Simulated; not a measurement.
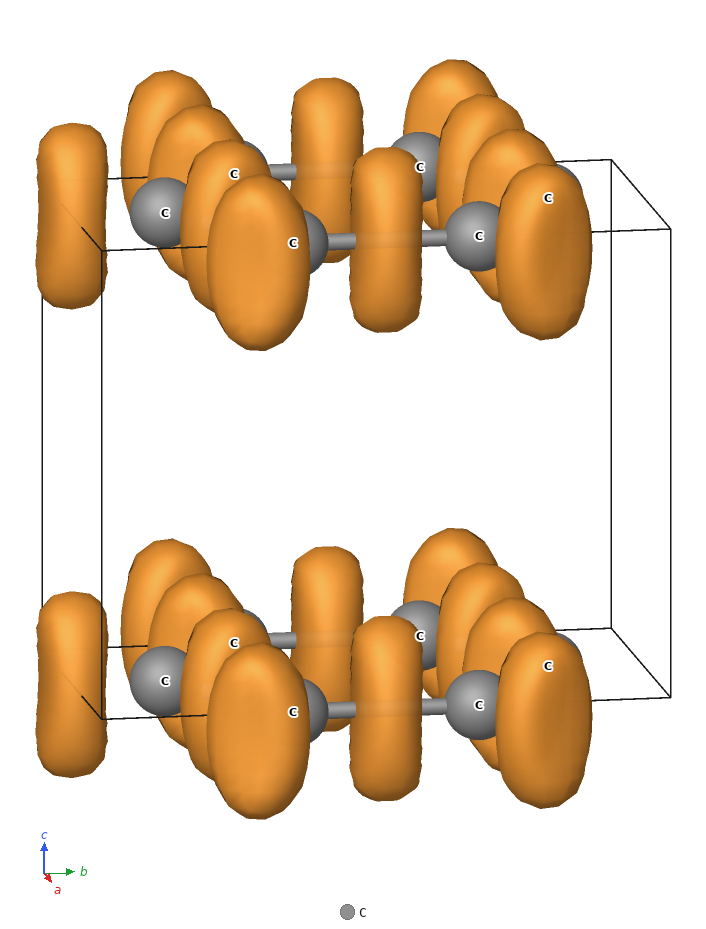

Figure 1: C. Isosurface of the ELF at 0.8 (orange), seen slightly off an axis. Only the valence region is drawn (cores and ρ < 0.01 e/Å³ removed). Sticks mark near contacts.

Space group Cmmm; a point of a scan over the structure, not its minimum; a cell that goes back to a database of computed crystals (as listed there, or changed since), not necessarily the ambient phase; not relaxed (largest force 1.7 eV/Å); PAW files of the earlier set (soft_1).

Theory: DFT PBEsol+D3(BJ), scalar-relativistic, plane waves, PAW.

```yaml
crystal:
  lattice:
    - [2.45766, 0.00000, 0.00000]
    - [0.00000, 4.25679, 0.00000]
    - [0.00000, 0.00000, 3.52948]
  atoms:
    - { symbol: C, position: [0.50000, 0.83686, 0.00000] }
    - { symbol: C, position: [0.00000, 0.33686, 0.00000] }
    - { symbol: C, position: [0.00000, 0.66314, 0.00000] }
    - { symbol: C, position: [0.50000, 0.16314, 0.00000] }
```

What do the ELF domains correspond to?

Answer. The surface consists of six regions between bonded C–C atoms, counted in one cell of 4 atoms. Regions shared between cells count once. Profiles from the grid: C–C (1.39 Å): the ELF peaks at about 0.95 between the atoms. C–C (1.43 Å): the ELF peaks at about 0.95 between the atoms.

Timing: the PBEsol+D3(BJ) single point behind this (4 atoms in its input) took 20 s (wall time) on 2 threads of Arm Neoverse N1, with a peak memory of 0.47 GiB. The command was `dft run input.yaml --threads 2 --pin off --max-ram 4096MiB --backend cpu --events-out ev --progress --plain --runs-dir out`. The host was shared, so the time is rough. The program was a development build.
